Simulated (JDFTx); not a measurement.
**Run report: Mo, geometry relaxation**

The run: geometry relaxation of Mo (Im-3m, 1 atom in the cell). Method and program: Kohn-Sham DFT of a periodic cell, PBE, SG15-PBE-1.2, no spin polarisation (JDFTx 1.7.0 (patched build)).

The structure derives from a Materials Project entry.

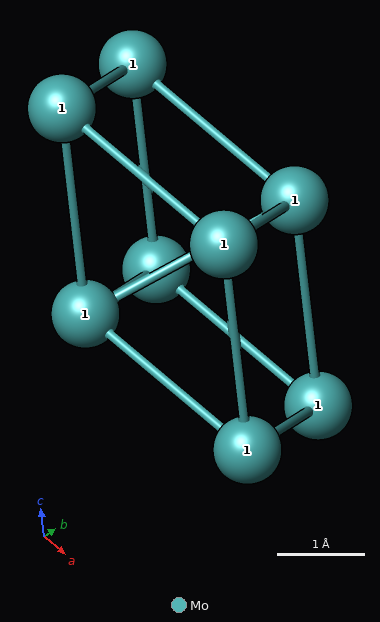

*The starting structure (ball-and-stick view of the cell of the calculation, seen slightly off an axis; atoms are numbered from 1 in the order of the input). An atom can appear more than once, as a periodic image.*

Near neighbours in the periodic cell (some may lie outside the picture): Mo has 8 Mo at 2.74 Å.

Input:
```
include Mo.lattice
coords-type Lattice
include Mo.ionpos

ion-species pseudo/Mo.upf
elec-cutoff 40
elec-ex-corr gga-PBE
kpoint-folding 6 6 6
elec-smearing Fermi 0.0018374661
elec-n-bands 13
electronic-SCF nIterations 100 energyDiffThreshold 1e-09
electronic-minimize nIterations 30 energyDiffThreshold 1e-7
forces-output-coords Cartesian
lattice-minimize nIterations 40 energyDiffThreshold 1e-6

dump-name run.$VAR
dump End Ecomponents EigStats BandEigs Kpoints Forces Stress ElecDensity KEdensity
```

File Mo.lattice:
```
lattice \
   -2.9929651906     2.9929651906     2.9929651906 \
    2.9929651906    -2.9929651906     2.9929651906 \
    2.9929651906     2.9929651906    -2.9929651906
```

File Mo.ionpos:
```
ion Mo     0.0000000000     0.0000000000     0.0000000000 1
```

Launched with:
```bash
jdftx -c 1 -i Mo.in -o Mo.out
```

Log:
```
*************** JDFTx 1.7.0 (patched build) ***************

Input parsed successfully to the following command list (including defaults):
[... the input with its defaults ...]

---------- Setting up symmetries ----------

Found 48 point-group symmetries of the bravais lattice
Found 48 space-group symmetries with basis
Applied RMS atom displacement 0 bohrs to make symmetries exact.

---------- Initializing the Grid ----------
R =
[     -2.99297      2.99297      2.99297  ]
[      2.99297     -2.99297      2.99297  ]
[      2.99297      2.99297     -2.99297  ]
unit cell volume = 107.242
G =
[ -7.29365e-18    1.04966    1.04966  ]
[    1.04966 -7.29365e-18    1.04966  ]
[    1.04966    1.04966 -7.29365e-18  ]
Minimum fftbox size, Smin = [  32  32  32  ]
Chosen fftbox size, S = [  32  32  32  ]

---------- Exchange Correlation functional ----------
Initalized PBE GGA exchange.
Initalized PBE GGA correlation.

---------- Setting up pseudopotentials ----------
Width of ionic core gaussian charges (only for fluid interactions / plotting) set to 0

Reading pseudopotential file 'pseudo/Mo.upf':
  'Mo' pseudopotential, 'PBE' functional
  Generated using ONCVPSP code by D. R. Hamann
  14 valence electrons, 0 orbitals, 6 projectors, 602 radial grid points, with lMax = 2
  Core radius for overlap checks: 2.33 bohrs.

Initialized 1 species with 1 total atoms.

Folded 1 k-points by 6x6x6 to 216 k-points.

---------- Setting up k-points, bands, fillings ----------
Reduced to 16 k-points under symmetry.
Computing the number of bands and number of electrons
Calculating initial fillings.
nElectrons:  14.000000   nBands: 13   nStates: 16

----- Setting up reduced wavefunction bases (one per k-point) -----
average nbasis = 1295.218 , ideal nbasis = 1295.833

---------- Setting up ewald sum ----------
Optimum gaussian width for ewald sums = 1.868743 bohr.
Real space sum over 2197 unit cells with max indices [  6  6  6  ]
Reciprocal space sum over 2197 terms with max indices [  6  6  6  ]

---------- Allocating electronic variables ----------
Initializing wave functions:  (No orbitals for LCAO)  bandwidth-limited random numbers

--------- Lattice Minimization ---------

Setting the auxilliary hamiltonian equal to the subspace hamiltonian.

-------- Electronic minimization -----------
Will mix electronic density at each iteration.
	FillingsUpdate:  mu: +1.285770049  nElectrons: 14.000000
	FillingsUpdate:  mu: -0.218908759  nElectrons: 14.000000
SCF: Cycle:  0   F: -64.522441155396166   dF: -1.349e+01   |Residual|: 2.816e+00   |deigs|: 1.529e+00
	FillingsUpdate:  mu: +0.336295499  nElectrons: 14.000000
SCF: Cycle:  1   F: -66.115770765409721   dF: -1.593e+00   |Residual|: 1.595e+00   |deigs|: 6.711e-01
	FillingsUpdate:  mu: +0.946459295  nElectrons: 14.000000
SCF: Cycle:  2   F: -67.538330423256298   dF: -1.423e+00   |Residual|: 1.156e+00   |deigs|: 8.538e-01
	FillingsUpdate:  mu: +0.775708023  nElectrons: 14.000000
SCF: Cycle:  3   F: -68.571504974577081   dF: -1.033e+00   |Residual|: 1.374e-01   |deigs|: 3.197e-01
	FillingsUpdate:  mu: +0.687248186  nElectrons: 14.000000
SCF: Cycle:  4   F: -68.416928424558549   dF: +1.546e-01   |Residual|: 4.122e-01   |deigs|: 1.389e-01
	FillingsUpdate:  mu: +0.757176027  nElectrons: 14.000000
SCF: Cycle:  5   F: -68.578861389077318   dF: -1.619e-01   |Residual|: 6.530e-02   |deigs|: 1.095e-01
	FillingsUpdate:  mu: +0.758464185  nElectrons: 14.000000
SCF: Cycle:  6   F: -68.580207777311131   dF: -1.346e-03   |Residual|: 4.553e-02   |deigs|: 2.768e-03
	FillingsUpdate:  mu: +0.765019358  nElectrons: 14.000000
SCF: Cycle:  7   F: -68.581601066888425   dF: -1.393e-03   |Residual|: 5.827e-03   |deigs|: 1.037e-02
	FillingsUpdate:  mu: +0.765935851  nElectrons: 14.000000
SCF: Cycle:  8   F: -68.581603555985836   dF: -2.489e-06   |Residual|: 4.174e-03   |deigs|: 1.395e-03
	FillingsUpdate:  mu: +0.765370746  nElectrons: 14.000000
SCF: Cycle:  9   F: -68.581613054652166   dF: -9.499e-06   |Residual|: 2.457e-03   |deigs|: 8.398e-04
	FillingsUpdate:  mu: +0.765062931  nElectrons: 14.000000
SCF: Cycle: 10   F: -68.581613370330302   dF: -3.157e-07   |Residual|: 7.575e-04   |deigs|: 3.948e-04
	FillingsUpdate:  mu: +0.765118041  nElectrons: 14.000000
SCF: Cycle: 11   F: -68.581613624712617   dF: -2.544e-07   |Residual|: 3.599e-04   |deigs|: 8.771e-05
	FillingsUpdate:  mu: +0.765153143  nElectrons: 14.000000
SCF: Cycle: 12   F: -68.581613709319441   dF: -8.461e-08   |Residual|: 1.353e-04   |deigs|: 5.675e-05
	FillingsUpdate:  mu: +0.765170670  nElectrons: 14.000000
SCF: Cycle: 13   F: -68.581613724692062   dF: -1.537e-08   |Residual|: 5.313e-05   |deigs|: 2.859e-05
	FillingsUpdate:  mu: +0.765177444  nElectrons: 14.000000
SCF: Cycle: 14   F: -68.581613725827523   dF: -1.135e-09   |Residual|: 1.888e-05   |deigs|: 8.087e-06
	FillingsUpdate:  mu: +0.765177999  nElectrons: 14.000000
SCF: Cycle: 15   F: -68.581613726001493   dF: -1.740e-10   |Residual|: 1.608e-05   |deigs|: 5.742e-07
	FillingsUpdate:  mu: +0.765178266  nElectrons: 14.000000
SCF: Cycle: 16   F: -68.581613726068625   dF: -6.713e-11   |Residual|: 9.018e-06   |deigs|: 2.983e-07
SCF: Converged (|Delta E|<1.000000e-09 for 2 iters).

Setting wave functions to eigenvectors of Hamiltonian
# Lattice vectors:
R =
[     -2.99297      2.99297      2.99297  ]
[      2.99297     -2.99297      2.99297  ]
[      2.99297      2.99297     -2.99297  ]
unit cell volume = 107.242

# Strain tensor in Cartesian coordinates:
[            0            0            0  ]
[            0            0            0  ]
[            0            0            0  ]

# Stress tensor in Cartesian coordinates [Eh/a0^3]:
[  7.50304e-05            0            0  ]
[            0  7.50304e-05            0  ]
[            0            0  7.50304e-05  ]

# Ionic positions in lattice coordinates:
ion Mo   0.000000000000000   0.000000000000000   0.000000000000000 1

# Forces in Cartesian coordinates:
force Mo   0.000000000000000  -0.000000000000000  -0.000000000000000 1

# Energy components:
   Eewald =      -59.5805255557201789
       EH =        9.2394593073104065
     Eloc =      -36.9355921702172267
      Enl =        5.2443580939344505
      Exc =       -7.8157364758122458
       KE =       21.2664671631735374
-------------------------------------
     Etot =      -68.5815696373312562
       TS =        0.0000440887373681
-------------------------------------
        F =      -68.5816137260686247

LatticeMinimize: Iter:   0  F: -68.581613726068625  |grad|_K:  2.933e-03

-------- Electronic minimization -----------
Will mix electronic density at each iteration.
	FillingsUpdate:  mu: +0.765178266  nElectrons: 14.000000
	FillingsUpdate:  mu: +0.766574052  nElectrons: 14.000000
SCF: Cycle:  0   F: -68.581616561990103   dF: -4.799e-06   |Residual|: 2.716e-03   |deigs|: 8.926e-07
	FillingsUpdate:  mu: +0.766224793  nElectrons: 14.000000
SCF: Cycle:  1   F: -68.581621315951907   dF: -4.754e-06   |Residual|: 9.424e-04   |deigs|: 5.361e-04
	FillingsUpdate:  mu: +0.766101806  nElectrons: 14.000000
SCF: Cycle:  2   F: -68.581621782709220   dF: -4.668e-07   |Residual|: 1.453e-04   |deigs|: 2.082e-04
	FillingsUpdate:  mu: +0.766130785  nElectrons: 14.000000
SCF: Cycle:  3   F: -68.581621803990032   dF: -2.128e-08   |Residual|: 4.438e-05   |deigs|: 3.585e-05
	FillingsUpdate:  mu: +0.766127524  nElectrons: 14.000000
SCF: Cycle:  4   F: -68.581621807710619   dF: -3.721e-09   |Residual|: 1.053e-05   |deigs|: 5.953e-06
	FillingsUpdate:  mu: +0.766128860  nElectrons: 14.000000
SCF: Cycle:  5   F: -68.581621808202925   dF: -4.923e-10   |Residual|: 1.623e-05   |deigs|: 2.551e-06
	FillingsUpdate:  mu: +0.766127464  nElectrons: 14.000000
SCF: Cycle:  6   F: -68.581621808497005   dF: -2.941e-10   |Residual|: 1.241e-05   |deigs|: 1.705e-06
SCF: Converged (|Delta E|<1.000000e-09 for 2 iters).

Setting wave functions to eigenvectors of Hamiltonian
# Lattice vectors:
R =
[      -2.9919       2.9919       2.9919  ]
[       2.9919      -2.9919       2.9919  ]
[       2.9919       2.9919      -2.9919  ]
unit cell volume = 107.127

# Strain tensor in Cartesian coordinates:
[ -0.000356472            0            0  ]
[            0 -0.000356472            0  ]
[            0            0 -0.000356472  ]

# Stress tensor in Cartesian coordinates [Eh/a0^3]:
[  6.58349e-05            0            0  ]
[            0  6.58349e-05            0  ]
[            0            0  6.58349e-05  ]

# Ionic positions in lattice coordinates:
ion Mo   0.000000000000000   0.000000000000000   0.000000000000000 1

# Forces in Cartesian coordinates:
force Mo   0.000000000000000  -0.000000000000000   0.000000000000000 1

# Energy components:
   Eewald =      -59.6017719172483567
       EH =        9.2312736159701778
     Eloc =      -36.9074269252468739
      Enl =        5.2445169219716394
      Exc =       -7.8163896349608661
       KE =       21.2682200057953530
-------------------------------------
     Etot =      -68.5815779337189184
       TS =        0.0000438747780916
-------------------------------------
        F =      -68.5816218084970046

LatticeMinimize: Iter:   1  F: -68.581621808497005  |grad|_K:  2.571e-03  alpha:  1.000e+00  linmin: -1.000e+00

-------- Electronic minimization -----------
Will mix electronic density at each iteration.
	FillingsUpdate:  mu: +0.766127464  nElectrons: 14.000000
	FillingsUpdate:  mu: +0.775632206  nElectrons: 14.000000
SCF: Cycle:  0   F: -68.581416697510349   dF: -2.353e-04   |Residual|: 1.854e-02   |deigs|: 4.066e-05
	FillingsUpdate:  mu: +0.773298023  nElectrons: 14.000000
SCF: Cycle:  1   F: -68.581626983766284   dF: -2.103e-04   |Residual|: 6.268e-03   |deigs|: 3.612e-03
	FillingsUpdate:  mu: +0.772439600  nElectrons: 14.000000
SCF: Cycle:  2   F: -68.581646897391821   dF: -1.991e-05   |Residual|: 1.033e-03   |deigs|: 1.437e-03
	FillingsUpdate:  mu: +0.772656380  nElectrons: 14.000000
SCF: Cycle:  3   F: -68.581647814190404   dF: -9.168e-07   |Residual|: 2.620e-04   |deigs|: 2.547e-04
	FillingsUpdate:  mu: +0.772599788  nElectrons: 14.000000
SCF: Cycle:  4   F: -68.581647985094222   dF: -1.709e-07   |Residual|: 1.295e-04   |deigs|: 7.955e-05
	FillingsUpdate:  mu: +0.772601614  nElectrons: 14.000000
SCF: Cycle:  5   F: -68.581648019305533   dF: -3.421e-08   |Residual|: 5.740e-05   |deigs|: 8.831e-06
	FillingsUpdate:  mu: +0.772605105  nElectrons: 14.000000
SCF: Cycle:  6   F: -68.581648025407119   dF: -6.102e-09   |Residual|: 2.750e-05   |deigs|: 8.945e-06
	FillingsUpdate:  mu: +0.772610609  nElectrons: 14.000000
SCF: Cycle:  7   F: -68.581648027435165   dF: -2.028e-09   |Residual|: 2.388e-05   |deigs|: 5.680e-06
	FillingsUpdate:  mu: +0.772610631  nElectrons: 14.000000
SCF: Cycle:  8   F: -68.581648027854840   dF: -4.197e-10   |Residual|: 5.480e-06   |deigs|: 1.615e-06
	FillingsUpdate:  mu: +0.772610659  nElectrons: 14.000000
SCF: Cycle:  9   F: -68.581648027975135   dF: -1.203e-10   |Residual|: 4.837e-06   |deigs|: 6.030e-07
SCF: Converged (|Delta E|<1.000000e-09 for 2 iters).

Setting wave functions to eigenvectors of Hamiltonian
# Lattice vectors:
R =
[     -2.98465      2.98465      2.98465  ]
[      2.98465     -2.98465      2.98465  ]
[      2.98465      2.98465     -2.98465  ]
unit cell volume = 106.351

# Strain tensor in Cartesian coordinates:
[  -0.00277856            0            0  ]
[            0  -0.00277856            0  ]
[            0            0  -0.00277856  ]

# Stress tensor in Cartesian coordinates [Eh/a0^3]:
[  1.42336e-06            0            0  ]
[            0  1.42336e-06            0  ]
[            0            0  1.42336e-06  ]

# Ionic positions in lattice coordinates:
ion Mo   0.000000000000000   0.000000000000000   0.000000000000000 1

# Forces in Cartesian coordinates:
force Mo   0.000000000000000  -0.000000000000000   0.000000000000000 1

# Energy components:
   Eewald =      -59.7465347901112054
       EH =        9.1756991828864169
     Eloc =      -36.7158883423176619
      Enl =        5.2456470381089790
      Exc =       -7.8208623776851400
       KE =       21.2803336951429500
-------------------------------------
     Etot =      -68.5816055939756666
       TS =        0.0000424339994640
-------------------------------------
        F =      -68.5816480279751346

LatticeMinimize: Iter:   2  F: -68.581648027975135  |grad|_K:  5.519e-05  alpha:  1.000e+00  linmin: -1.000e+00

-------- Electronic minimization -----------
Will mix electronic density at each iteration.
	FillingsUpdate:  mu: +0.772610659  nElectrons: 14.000000
	FillingsUpdate:  mu: +0.772804105  nElectrons: 14.000000
SCF: Cycle:  0   F: -68.581647926494242   dF: -7.910e-08   |Residual|: 3.695e-04   |deigs|: 1.550e-08
	FillingsUpdate:  mu: +0.772754964  nElectrons: 14.000000
SCF: Cycle:  1   F: -68.581648029134172   dF: -1.026e-07   |Residual|: 1.264e-04   |deigs|: 7.462e-05
	FillingsUpdate:  mu: +0.772739573  nElectrons: 14.000000
SCF: Cycle:  2   F: -68.581648037007369   dF: -7.873e-09   |Residual|: 2.632e-05   |deigs|: 2.632e-05
	FillingsUpdate:  mu: +0.772742231  nElectrons: 14.000000
SCF: Cycle:  3   F: -68.581648037209732   dF: -2.024e-10   |Residual|: 4.187e-06   |deigs|: 2.449e-06
	FillingsUpdate:  mu: +0.772742476  nElectrons: 14.000000
SCF: Cycle:  4   F: -68.581648037232384   dF: -2.265e-11   |Residual|: 8.414e-07   |deigs|: 1.624e-07
SCF: Converged (|Delta E|<1.000000e-09 for 2 iters).

Setting wave functions to eigenvectors of Hamiltonian
# Lattice vectors:
R =
[      -2.9845       2.9845       2.9845  ]
[       2.9845      -2.9845       2.9845  ]
[       2.9845       2.9845      -2.9845  ]
unit cell volume = 106.335

# Strain tensor in Cartesian coordinates:
[  -0.00282731            0            0  ]
[            0  -0.00282731            0  ]
[            0            0  -0.00282731  ]

# Stress tensor in Cartesian coordinates [Eh/a0^3]:
[ -3.30002e-08            0            0  ]
[            0 -3.30002e-08            0  ]
[            0            0 -3.30002e-08  ]

# Ionic positions in lattice coordinates:
ion Mo   0.000000000000000   0.000000000000000   0.000000000000000 1

# Forces in Cartesian coordinates:
force Mo   0.000000000000000   0.000000000000000   0.000000000000000 1

# Energy components:
   Eewald =      -59.7494557528049768
       EH =        9.1745750553902088
     Eloc =      -36.7120189344776975
      Enl =        5.2456712934698668
      Exc =       -7.8209518130175892
       KE =       21.2805745202952679
-------------------------------------
     Etot =      -68.5816056311449245
       TS =        0.0000424060874553
-------------------------------------
        F =      -68.5816480372323838

LatticeMinimize: Iter:   3  F: -68.581648037232384  |grad|_K:  1.279e-06  alpha:  1.000e+00  linmin:  1.000e+00

-------- Electronic minimization -----------
Will mix electronic density at each iteration.
	FillingsUpdate:  mu: +0.772742476  nElectrons: 14.000000
	FillingsUpdate:  mu: +0.772738840  nElectrons: 14.000000
SCF: Cycle:  0   F: -68.581648037197340   dF: -1.857e-11   |Residual|: 2.039e-06   |deigs|: 0.000e+00
	FillingsUpdate:  mu: +0.772739178  nElectrons: 14.000000
SCF: Cycle:  1   F: -68.581648037236988   dF: -3.965e-11   |Residual|: 6.016e-06   |deigs|: 4.739e-07
SCF: Converged (|Delta E|<1.000000e-09 for 2 iters).

Setting wave functions to eigenvectors of Hamiltonian
# Lattice vectors:
R =
[     -2.98451      2.98451      2.98451  ]
[      2.98451     -2.98451      2.98451  ]
[      2.98451      2.98451     -2.98451  ]
unit cell volume = 106.335

# Strain tensor in Cartesian coordinates:
[  -0.00282632            0            0  ]
[            0  -0.00282632            0  ]
[            0            0  -0.00282632  ]

# Stress tensor in Cartesian coordinates [Eh/a0^3]:
[  1.15532e-07            0            0  ]
[            0  1.15532e-07            0  ]
[            0            0  1.15532e-07  ]

# Ionic positions in lattice coordinates:
ion Mo   0.000000000000000   0.000000000000000   0.000000000000000 1

# Forces in Cartesian coordinates:
force Mo  -0.000000000000000   0.000000000000000  -0.000000000000000 1

# Energy components:
   Eewald =      -59.7493966389926285
       EH =        9.1746154912112594
     Eloc =      -36.7121373932981498
      Enl =        5.2456757333547070
      Exc =       -7.8209530678064940
       KE =       21.2805902443748920
-------------------------------------
     Etot =      -68.5816056311564211
       TS =        0.0000424060805719
-------------------------------------
        F =      -68.5816480372369881

LatticeMinimize: Iter:   4  F: -68.581648037236988  |grad|_K:  4.479e-06  alpha:  1.000e+00  linmin:  1.000e+00
LatticeMinimize: Converged (|Delta F|<1.000000e-06 for 2 iters).

Dumping 'run.eigStats' ...
	eMin: -1.478032 at state 0 ( [ +0.000000 +0.000000 +0.000000 ] spin 0 )
	HOMO: +0.765275 at state 1 ( [ +0.000000 +0.000000 +0.166667 ] spin 0 )
	mu  : +0.772739
	LUMO: +0.781328 at state 10 ( [ +0.166667 +0.333333 -0.333333 ] spin 0 )
	eMax: +1.542860 at state 2 ( [ +0.000000 +0.000000 +0.333333 ] spin 0 )
	HOMO-LUMO gap: +0.016053
	Optical gap  : +0.048593 at state 1 ( [ +0.000000 +0.000000 +0.166667 ] spin 0 )
Done!
```

Trajectory as extended XYZ (Å, eV, eV/Å), 5 frames, from step=0 to step=4:
```
1
Lattice="-1.5838 1.5838 1.5838 1.5838 -1.5838 1.5838 1.5838 1.5838 -1.5838" Properties=species:S:1:pos:R:3:forces:R:3 step=0 energy=-1866.20078
Mo    0.0000    0.0000    0.0000    0.0000   0.0000   0.0000
1
Lattice="-1.5832 1.5832 1.5832 1.5832 -1.5832 1.5832 1.5832 1.5832 -1.5832" Properties=species:S:1:pos:R:3:forces:R:3 step=1 energy=-1866.20100
Mo    0.0000    0.0000    0.0000    0.0000   0.0000   0.0000
1
Lattice="-1.5794 1.5794 1.5794 1.5794 -1.5794 1.5794 1.5794 1.5794 -1.5794" Properties=species:S:1:pos:R:3:forces:R:3 step=2 energy=-1866.20171
Mo    0.0000    0.0000    0.0000    0.0000   0.0000   0.0000
1
Lattice="-1.5793 1.5793 1.5793 1.5793 -1.5793 1.5793 1.5793 1.5793 -1.5793" Properties=species:S:1:pos:R:3:forces:R:3 step=3 energy=-1866.20171
Mo    0.0000    0.0000    0.0000    0.0000   0.0000   0.0000
1
Lattice="-1.5793 1.5793 1.5793 1.5793 -1.5793 1.5793 1.5793 1.5793 -1.5793" Properties=species:S:1:pos:R:3:forces:R:3 step=4 energy=-1866.20171
Mo    0.0000    0.0000    0.0000    0.0000   0.0000   0.0000
```

Results in brief:

| quantity | value |
| --- | --- |
| outcome | converged |
| space group (tolerance 0.01 Å) | Im-3m (229) |
| electrons treated | 14 |
| free energy | −1866.2017 eV |
| Fermi energy | 21.027 eV |
| gap on the k-point mesh | none (metallic) |
| pressure | 0.00 GPa |
| final volume | 15.76 Å³ |
| largest force (length of the vector) at the end | under 0.001 eV/Å |
| final cell | a = 2.735 Å, b = 2.735 Å, c = 2.735 Å, α = 109.47°, β = 109.47°, γ = 109.47° |
| hardware | 1 thread of Intel Xeon (Granite Rapids), 32 GiB of memory available, shared host |
| wall time | 11 s |
| peak memory | 0.05 GiB |

Remarks:

Points of doubt noted for this run: coarse mesh.
